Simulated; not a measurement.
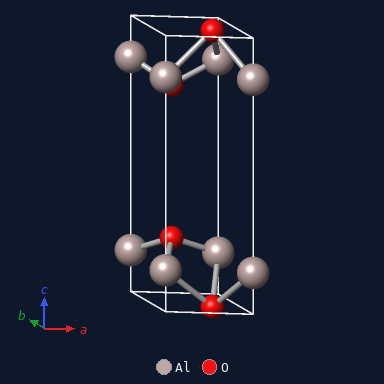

System: Al₂O₃, space group P-6m2 (No. 187). The picture shows the cell.

Starting cell:
```yaml
crystal:
  lattice:
    - [2.88432, 0.00000, 0.00000]
    - [-1.44216, 2.49790, 0.00000]
    - [0.00000, 0.00000, 9.33675]
  atoms:
    - { symbol: Al, position: [0.00000, 0.00000, 0.14999] }
    - { symbol: Al, position: [0.00000, 0.00000, 0.85001] }
    - { symbol: O, position: [0.33333, 0.66667, 0.22232] }
    - { symbol: O, position: [0.66667, 0.33333, 0.00000] }
    - { symbol: O, position: [0.33333, 0.66667, 0.77768] }
```

Computed with an electronic-structure code: biaxial strain in the xy plane and strain along z of a crystal, fractional coordinates fixed, by plane-wave density functional theory with PAW datasets, free energies less that of the undisturbed cell, pressure positive in compression. Level: PBE with D3(BJ), no spin polarisation.

wave cutoff 420 eV; k mesh 12×12×4; occupations Gaussian; smearing width 0.05 eV; k shift (0, 0, 0) (mesh steps); start as given.

What does the calculation give for the map of the energy change and pressure over strain zz and strain xx = yy? The grid: strain zz −0.03, −0.015, 0, 0.015, 0.03 ; strain xx = yy −0.03, −0.015, 0, 0.015, 0.03.

At the origin the energy is lower than all eight neighbouring grid points, so a minimum lies at or close to the given structure. The energy change is least, 0.00 meV/atom, at strain zz of 0 and strain xx = yy of 0, and largest, 56.35 meV/atom, at strain zz of 0.03 and strain xx = yy of 0.03. Near the origin the softest direction lies along strain zz, turned by about 6° so that strain xx = yy takes the opposite sign; the curvature across the valley is 4.6 times that along it. The pressure is least, −11.94 GPa, at strain zz of 0.03 and strain xx = yy of 0.03, and largest, 13.37 GPa, at strain zz of −0.03 and strain xx = yy of −0.03.

Energy change (meV/atom); rows strain xx = yy, columns strain zz:
```tsv
	-0.03	-0.015	0	0.015	0.03
-0.03	38.55	30.42	26.67	27.10	31.47
-0.015	11.94	5.73	3.80	5.83	11.65
0	4.85	0.40	0.00	3.44	10.52
0.015	15.20	12.27	13.23	17.87	26.01
0.03	41.10	39.49	41.65	47.34	56.35
```

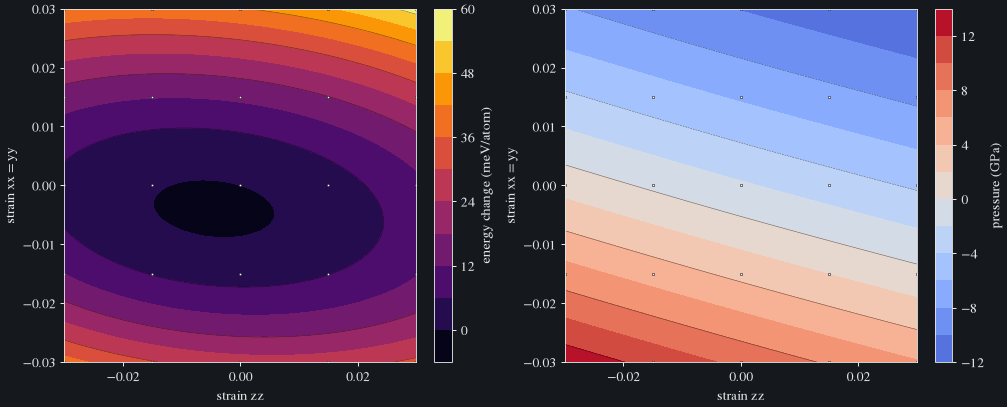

Caveats: reference crystal is not relaxed.

Cost: 25 of the runs behind this (PBE+D3(BJ) single point; inputs of 5 atoms) took 7.5 to 17 s of wall time each (median 11 s), on one thread of Intel Xeon at 2.5 GHz (Skylake/Cascade Lake). Launch command: `dft run input.yaml --threads 1 --pin off --max-ram 2560MiB --backend cpu --events-out ev --progress --plain --runs-dir out`. The hosts were shared with other jobs. The program was a development build.
